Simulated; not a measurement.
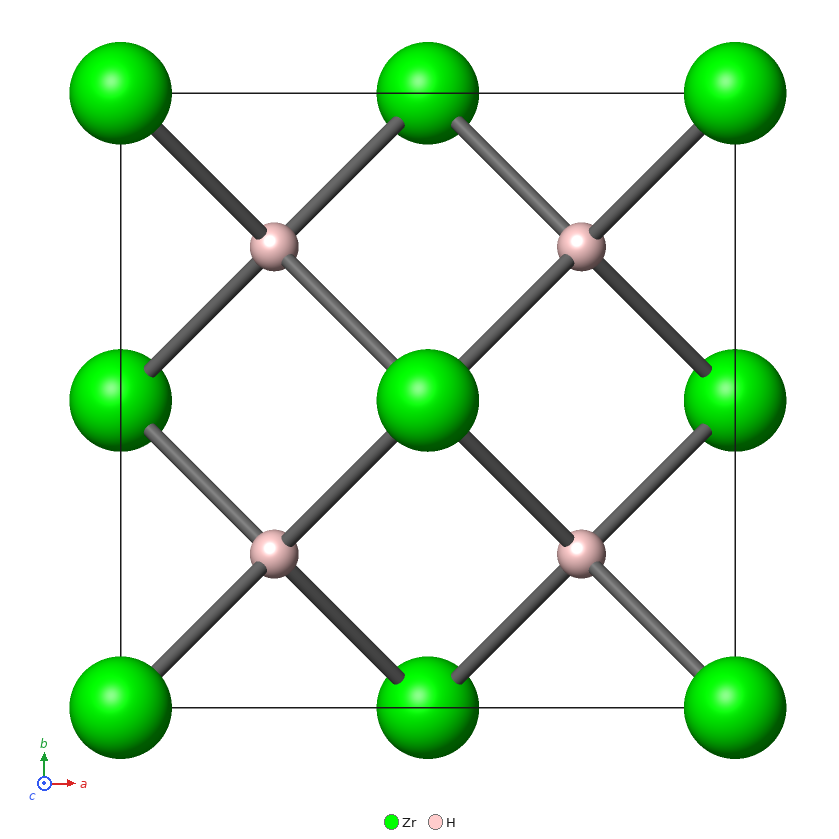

This ball-and-stick model is shown along the c axis. Lines trace the edges of the conventional unit cell.

Edges and angles: a = 5.27 Å, b = 5.27 Å, c = 5.27 Å, α = 90.00°, β = 90.00°, γ = 90.00°.

The composition is ZrH₂.

Identify the Bravais lattice.

Face-centred cubic.

What are the neighbours of H?

Four Zr in a tetrahedral arrangement at about 2.3 Å.

Is the bonded network molecular, chain-like, layered or three-dimensional?

The bonds build a three-dimensional framework.

Its origin is a structure listed in the Materials Project. Earlier steps of the study may have refined or changed the cell and positions. It went into a calculation with the program.

At this level of theory the cell isn't at rest (stretched, at -21 GPa), so its distances can differ from those at equilibrium, the more so the softer the solid.

Run time: the PBE single point behind this (3 atoms in its input) took 3 s on one thread (processor not recorded). The command was `dft run input.yaml --threads 1 --pin off --max-ram 1331MiB --backend cpu --events-out ev --progress --plain --runs-dir out`. The program was a development build.
